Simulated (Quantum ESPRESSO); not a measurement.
Electronic-structure run of WS2 (part 1 of 2)

WS2 (P-6m2, 3 atoms in the cell), computed with Kohn-Sham DFT of a periodic cell, PBE, PseudoDojo 0.4.1 SR PBE standard, no spin polarisation (Quantum ESPRESSO 7.5).

The structure derives from a Materials Project entry.

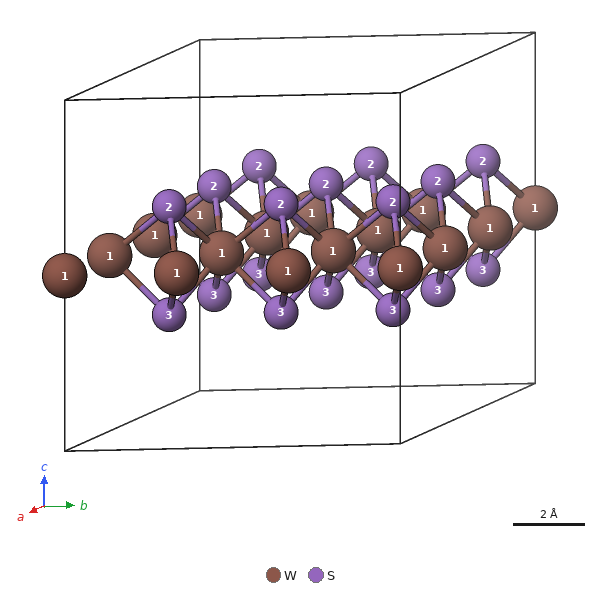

Figure 1. The structure as given in the input (ball-and-stick view of the 3 × 3 repeat of the cell, with the vacuum cut short, seen slightly off an axis; atoms are numbered from 1 in the order of the input).

### Key numbers

```tsv
quantity	value
outcome	converged
space group (tolerance 0.01 Å)	P-6m2 (187)
electrons treated	26
free energy	−2667.1887 eV
Fermi energy of the self-consistent step	1.264 eV
gap on the k-point mesh	1.99 eV
gap on the band path	1.79 eV
pressure	0.58 GPa
largest force (length of the vector)	0.263 eV/Å
hardware	1 thread of Arm Neoverse V2, 24 GiB of memory available, shared host
wall time	4.4 min
peak memory	0.27 GiB
```

### Remarks

Further notes kept with the run: eigenvalues not converged. Notes on the run: negative rho. Spin–orbit coupling is left out, which matters for W.

### Input file
```
&CONTROL
  calculation = 'scf'
  prefix = 'pwscf'
  outdir = './tmp'
  pseudo_dir = './pseudo'
  tprnfor = .true.
  tstress = .true.
  disk_io = 'low'
/
&SYSTEM
  ibrav = 0
  nat = 3
  ntyp = 2
  ecutwfc = 74
  nbnd = 20
  occupations = 'smearing'
  smearing = 'fd'
  degauss = 0.00367493
/
&ELECTRONS
  conv_thr = 6d-10
  electron_maxstep = 120
  mixing_beta = 0.5
/
ATOMIC_SPECIES
W    183.8400 W.upf
S     32.0600 S.upf
CELL_PARAMETERS angstrom
   3.1835163552    0.0000000000    0.0000000000
  -1.5917581776    2.7570060369    0.0000000000
   0.0000000000    0.0000000000   16.9505778900
ATOMIC_POSITIONS angstrom
W      0.0000000000    0.0000000000    0.0000000000
S     -0.0000000002    1.8380040247    1.5594618107
S     -0.0000000002    1.8380040247   15.3911160793
K_POINTS automatic
10 10 2 0 0 0
```

### File bands.in
```
&CONTROL
  calculation = 'bands'
  prefix = 'pwscf'
  outdir = './tmp'
  pseudo_dir = './pseudo'
  disk_io = 'low'
  verbosity = 'high'
/
&SYSTEM
  ibrav = 0
  nat = 3
  ntyp = 2
  ecutwfc = 74
  nbnd = 20
  occupations = 'smearing'
  smearing = 'fd'
  degauss = 0.00367493
/
&ELECTRONS
  conv_thr = 1d-08
  electron_maxstep = 120
  mixing_beta = 0.5
  diago_full_acc = .true.
/
ATOMIC_SPECIES
W    183.8400 W.upf
S     32.0600 S.upf
CELL_PARAMETERS angstrom
   3.1835163552    0.0000000000    0.0000000000
  -1.5917581776    2.7570060369    0.0000000000
   0.0000000000    0.0000000000   16.9505778900
ATOMIC_POSITIONS angstrom
W      0.0000000000    0.0000000000    0.0000000000
S     -0.0000000002    1.8380040247    1.5594618107
S     -0.0000000002    1.8380040247   15.3911160793
K_POINTS crystal
60
 0.0000000000  0.0000000000  0.0000000000 1
 0.0555555556  0.0000000000  0.0000000000 1
 0.1111111111  0.0000000000  0.0000000000 1
 0.1666666667  0.0000000000  0.0000000000 1
 0.2222222222  0.0000000000  0.0000000000 1
 0.2777777778  0.0000000000  0.0000000000 1
 0.3333333333  0.0000000000  0.0000000000 1
 0.3888888889  0.0000000000  0.0000000000 1
 0.4444444444  0.0000000000  0.0000000000 1
 0.5000000000  0.0000000000  0.0000000000 1
 0.4666666667  0.0666666667  0.0000000000 1
 0.4333333333  0.1333333333  0.0000000000 1
 0.4000000000  0.2000000000  0.0000000000 1
 0.3666666667  0.2666666667  0.0000000000 1
 0.3333333333  0.3333333333  0.0000000000 1
 0.3030303030  0.3030303030  0.0000000000 1
 0.2727272727  0.2727272727  0.0000000000 1
 0.2424242424  0.2424242424  0.0000000000 1
 0.2121212121  0.2121212121  0.0000000000 1
 0.1818181818  0.1818181818  0.0000000000 1
 0.1515151515  0.1515151515  0.0000000000 1
 0.1212121212  0.1212121212  0.0000000000 1
 0.0909090909  0.0909090909  0.0000000000 1
 0.0606060606  0.0606060606  0.0000000000 1
 0.0303030303  0.0303030303  0.0000000000 1
 0.0000000000  0.0000000000  0.0000000000 1
 0.0000000000  0.0000000000  0.5000000000 1
 0.0500000000  0.0000000000  0.5000000000 1
 0.1000000000  0.0000000000  0.5000000000 1
 0.1500000000  0.0000000000  0.5000000000 1
 0.2000000000  0.0000000000  0.5000000000 1
 0.2500000000  0.0000000000  0.5000000000 1
 0.3000000000  0.0000000000  0.5000000000 1
 0.3500000000  0.0000000000  0.5000000000 1
 0.4000000000  0.0000000000  0.5000000000 1
 0.4500000000  0.0000000000  0.5000000000 1
 0.5000000000  0.0000000000  0.5000000000 1
 0.4722222222  0.0555555556  0.5000000000 1
 0.4444444444  0.1111111111  0.5000000000 1
 0.4166666667  0.1666666667  0.5000000000 1
 0.3888888889  0.2222222222  0.5000000000 1
 0.3611111111  0.2777777778  0.5000000000 1
 0.3333333333  0.3333333333  0.5000000000 1
 0.3076923077  0.3076923077  0.5000000000 1
 0.2820512821  0.2820512821  0.5000000000 1
 0.2564102564  0.2564102564  0.5000000000 1
 0.2307692308  0.2307692308  0.5000000000 1
 0.2051282051  0.2051282051  0.5000000000 1
 0.1794871795  0.1794871795  0.5000000000 1
 0.1538461538  0.1538461538  0.5000000000 1
 0.1282051282  0.1282051282  0.5000000000 1
 0.1025641026  0.1025641026  0.5000000000 1
 0.0769230769  0.0769230769  0.5000000000 1
 0.0512820513  0.0512820513  0.5000000000 1
 0.0256410256  0.0256410256  0.5000000000 1
 0.0000000000  0.0000000000  0.5000000000 1
 0.5000000000  0.0000000000  0.5000000000 1
 0.5000000000  0.0000000000  0.0000000000 1
 0.3333333333  0.3333333333  0.0000000000 1
 0.3333333333  0.3333333333  0.5000000000 1
```

Launch command:
```bash
OMP_NUM_THREADS=1 pw.x -in pw.in > pw.out
OMP_NUM_THREADS=1 pw.x -in bands.in > bands.out
```

### What the program printed
```
This program is part of the open-source Quantum ESPRESSO suite
     for quantum simulation of materials; please cite
         "P. Giannozzi et al., J. Phys.:Condens. Matter 21 395502 (2009);
         "P. Giannozzi et al., J. Phys.:Condens. Matter 29 465901 (2017);
         "P. Giannozzi et al., J. Chem. Phys. 152 154105 (2020);
          URL
     in publications or presentations arising from this work. More details at

     Message from routine setup:
     using ibrav=0 with symmetry is DISCOURAGED, use correct ibrav instead

     G-vector sticks info
     --------------------
     sticks:   dense  smooth     PW     G-vecs:    dense   smooth      PW
     Sum         745     745    211                86539    86539   13433

     Using Slab Decomposition

     bravais-lattice index     =            0
     lattice parameter (alat)  =       6.0160  a.u.
     unit-cell volume          =    1003.9820 (a.u.)^3
     number of atoms/cell      =            3
     number of atomic types    =            2
     number of electrons       =        26.00
     number of Kohn-Sham states=           20
     kinetic-energy cutoff     =      74.0000  Ry
     charge density cutoff     =     296.0000  Ry
     scf convergence threshold =      6.0E-10
     mixing beta               =       0.5000
     number of iterations used =            8  plain     mixing
     Exchange-correlation= PBE
                           (   1   4   3   4   0   0   0)

     celldm(1)=   6.015974  celldm(2)=   0.000000  celldm(3)=   0.000000
     celldm(4)=   0.000000  celldm(5)=   0.000000  celldm(6)=   0.000000

     crystal axes: (cart. coord. in units of alat)
               a(1) = (   1.000000   0.000000   0.000000 )
               a(2) = (  -0.500000   0.866025   0.000000 )
               a(3) = (   0.000000   0.000000   5.324483 )

     reciprocal axes: (cart. coord. in units 2 pi/alat)
               b(1) = (  1.000000  0.577350 -0.000000 )
               b(2) = (  0.000000  1.154701  0.000000 )
               b(3) = (  0.000000 -0.000000  0.187812 )

     PseudoPot. # 1 for W  read from file:
     W.upf
     Pseudo is Norm-conserving + core correction, Zval = 14.0
     Generated using ONCVPSP code by D. R. Hamann
     Using radial grid of 1396 points,  8 beta functions with:
                l(1) =   0
                l(2) =   0
                l(3) =   1
                l(4) =   1
                l(5) =   2
                l(6) =   2
                l(7) =   3
                l(8) =   3

     PseudoPot. # 2 for S  read from file:
     S.upf
     Pseudo is Norm-conserving + core correction, Zval =  6.0
     Generated using ONCVPSP code by D. R. Hamann
     Using radial grid of 1146 points,  6 beta functions with:
                l(1) =   0
                l(2) =   0
                l(3) =   1
                l(4) =   1
                l(5) =   2
                l(6) =   2

     atomic species   valence    mass     pseudopotential
     W                14.00   183.84000     W ( 1.00)
     S                 6.00    32.06000     S ( 1.00)

     12 Sym. Ops. (no inversion) found

   Cartesian axes

     site n.     atom                  positions (alat units)
         1        W      tau(   1) = (   0.0000000   0.0000000   0.0000000  )
         2        S      tau(   2) = (  -0.0000000   0.5773503   0.4898551  )
         3        S      tau(   3) = (  -0.0000000   0.5773503   4.8346276  )

     number of k points=    28  Fermi-Dirac smearing, width (Ry)=  0.0037
                       cart. coord. in units 2pi/alat
        k(    1) = (   0.0000000   0.0000000   0.0000000), wk =   0.0100000
        k(    2) = (   0.0000000   0.0000000  -0.0939058), wk =   0.0100000
        k(    3) = (   0.0000000   0.1154701   0.0000000), wk =   0.0600000
        k(    4) = (   0.0000000   0.1154701  -0.0939058), wk =   0.0600000
        k(    5) = (   0.0000000   0.2309401   0.0000000), wk =   0.0600000
        k(    6) = (   0.0000000   0.2309401  -0.0939058), wk =   0.0600000
        k(    7) = (   0.0000000   0.3464102   0.0000000), wk =   0.0600000
        k(    8) = (   0.0000000   0.3464102  -0.0939058), wk =   0.0600000
        k(    9) = (   0.0000000   0.4618802   0.0000000), wk =   0.0600000
        k(   10) = (   0.0000000   0.4618802  -0.0939058), wk =   0.0600000
        k(   11) = (   0.0000000  -0.5773503   0.0000000), wk =   0.0300000
        k(   12) = (   0.0000000  -0.5773503  -0.0939058), wk =   0.0300000
        k(   13) = (   0.1000000   0.1732051   0.0000000), wk =   0.0600000
        k(   14) = (   0.1000000   0.1732051  -0.0939058), wk =   0.0600000
        k(   15) = (   0.1000000   0.2886751   0.0000000), wk =   0.1200000
        k(   16) = (   0.1000000   0.2886751  -0.0939058), wk =   0.1200000
        k(   17) = (   0.1000000   0.4041452   0.0000000), wk =   0.1200000
        k(   18) = (   0.1000000   0.4041452  -0.0939058), wk =   0.1200000
        k(   19) = (   0.1000000   0.5196152   0.0000000), wk =   0.1200000
        k(   20) = (   0.1000000   0.5196152  -0.0939058), wk =   0.1200000
        k(   21) = (   0.2000000   0.3464102   0.0000000), wk =   0.0600000
        k(   22) = (   0.2000000   0.3464102  -0.0939058), wk =   0.0600000
        k(   23) = (   0.2000000   0.4618802   0.0000000), wk =   0.1200000
        k(   24) = (   0.2000000   0.4618802  -0.0939058), wk =   0.1200000
        k(   25) = (   0.2000000   0.5773503   0.0000000), wk =   0.0600000
        k(   26) = (   0.2000000   0.5773503  -0.0939058), wk =   0.0600000
        k(   27) = (   0.3000000   0.5196152   0.0000000), wk =   0.0600000
        k(   28) = (   0.3000000   0.5196152  -0.0939058), wk =   0.0600000

     Dense  grid:    86539 G-vectors     FFT dimensions: (  36,  36, 180)

     Initial potential from superposition of free atoms

     starting charge      25.9994, renormalised to      26.0000

     negative rho (up, down):  1.929E-05 0.000E+00
     Starting wfcs are   18 randomized atomic wfcs +    2 random wfcs

     Self-consistent Calculation

     iteration #  1     ecut=    74.00 Ry     beta= 0.50
     Davidson diagonalization with overlap
     ethr =  1.00E-02,  avg # of iterations =  6.5

     Threshold (ethr) on eigenvalues was too large:
     Diagonalizing with lowered threshold

     Davidson diagonalization with overlap
     ethr =  3.23E-04,  avg # of iterations =  4.4

     negative rho (up, down):  7.527E-06 0.000E+00

     total energy              =    -196.01674615 Ry
     estimated scf accuracy    <       0.09416366 Ry

     iteration #  2     ecut=    74.00 Ry     beta= 0.50
     Davidson diagonalization with overlap
     ethr =  3.62E-04,  avg # of iterations =  2.4

     negative rho (up, down):  3.496E-06 0.000E+00

     total energy              =    -196.02778638 Ry
     estimated scf accuracy    <       0.02048223 Ry

     iteration #  3     ecut=    74.00 Ry     beta= 0.50
     Davidson diagonalization with overlap
     ethr =  7.88E-05,  avg # of iterations =  6.5

     negative rho (up, down):  1.746E-06 0.000E+00

     total energy              =    -196.03083655 Ry
     estimated scf accuracy    <       0.02717523 Ry

     iteration #  4     ecut=    74.00 Ry     beta= 0.50
     Davidson diagonalization with overlap
     ethr =  7.88E-05,  avg # of iterations =  2.0

     negative rho (up, down):  2.913E-08 0.000E+00

     total energy              =    -196.03465484 Ry
     estimated scf accuracy    <       0.00070741 Ry

     iteration #  5     ecut=    74.00 Ry     beta= 0.50
     Davidson diagonalization with overlap
     ethr =  2.72E-06,  avg # of iterations =  6.5

     total energy              =    -196.03473518 Ry
     estimated scf accuracy    <       0.00008698 Ry

     iteration #  6     ecut=    74.00 Ry     beta= 0.50
     Davidson diagonalization with overlap
     ethr =  3.35E-07,  avg # of iterations =  2.3

     total energy              =    -196.03475150 Ry
     estimated scf accuracy    <       0.00000319 Ry
```
